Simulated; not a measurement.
Consider CeN.

The calculation's input:

```
crystal:
  lattice:
    - [0.0, 2.5055, 2.5055]
    - [2.5055, 0.0, 2.5055]
    - [2.5055, 2.5055, 0.0]
  atoms:
    - { symbol: Ce, position: [0.0, 0.0, 0.0], spin: 2.5 }
    - { symbol: "N", position: [0.5, 0.5, 0.5] }
hamiltonian:
  xc: pbe
  pseudopotentials: { kind: paw }
magnetization:
  spin_polarized: true
kpoints:
  mp_grid: { grid: [9, 9, 9] }
scf:
  occupations: { method: fermi_dirac, width: 0.05 }
output:
  forces: true
  stress: true
  eigenvalues: true
  write_density: true
  write_potential: true
  elf: true
  volumetric_format: npy
```

Command:

```sh
dft run input.yaml --threads 2 --pin off --max-ram 5120MiB --backend cpu --events-out ev --progress --plain --runs-dir out
```

Below, planes, directions and counts refer to the conventional cell (a = 5.01 Å, b = 5.01 Å, c = 5.01 Å, α = 90.00°, β = 90.00°, γ = 90.00°).

Space group Fm-3m; computed pressure about 4 GPa in this cell; the SCF solution may not be the lowest one; no Hubbard U on the f states and no spin–orbit coupling; the program warned that a starting moment wasn't kept; spin-polarised.

These are results of Kohn-Sham DFT of a periodic cell, PBE, built-in PAW, not measurements.

**What will maps of the valence pseudo-density and electron localisation function show?**

Ce–N (2.51 Å): ρ is about 0.4 e/Å³ halfway; the ELF peaks at about 0.80 in the valence shell of N, 0.7 Å from its nucleus, and drops to about 0.20 between the two atoms (no shared electron pair shows on this line).

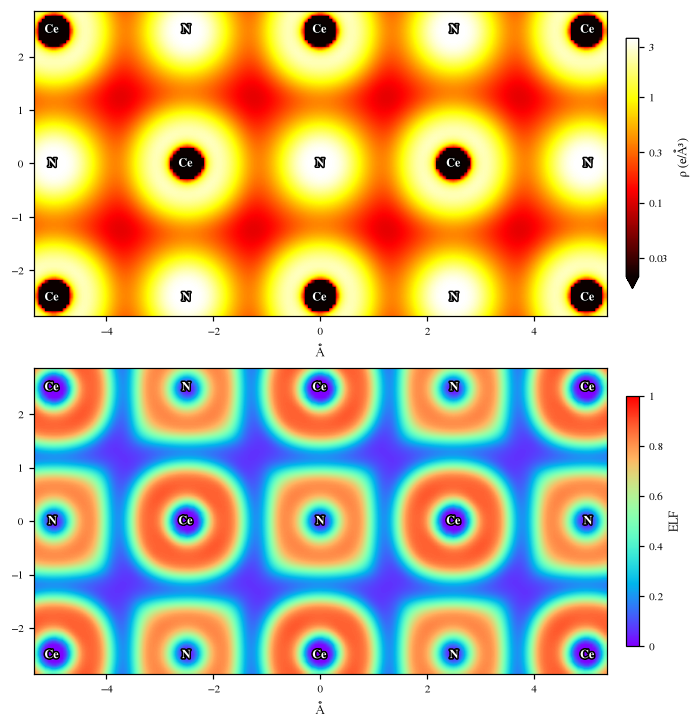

Computed valence pseudo-density and electron localisation function on the (100) plane of the conventional cell, in this order. 

In a PAW calculation such maps are meaningful between the atoms, not at the nuclei.

The PBE single point behind this (2 atoms in its input) took 3.1 s of wall time on 2 threads of Arm Neoverse V2, with a peak memory of 0.35 GiB. The host was shared, and the program was a development build.
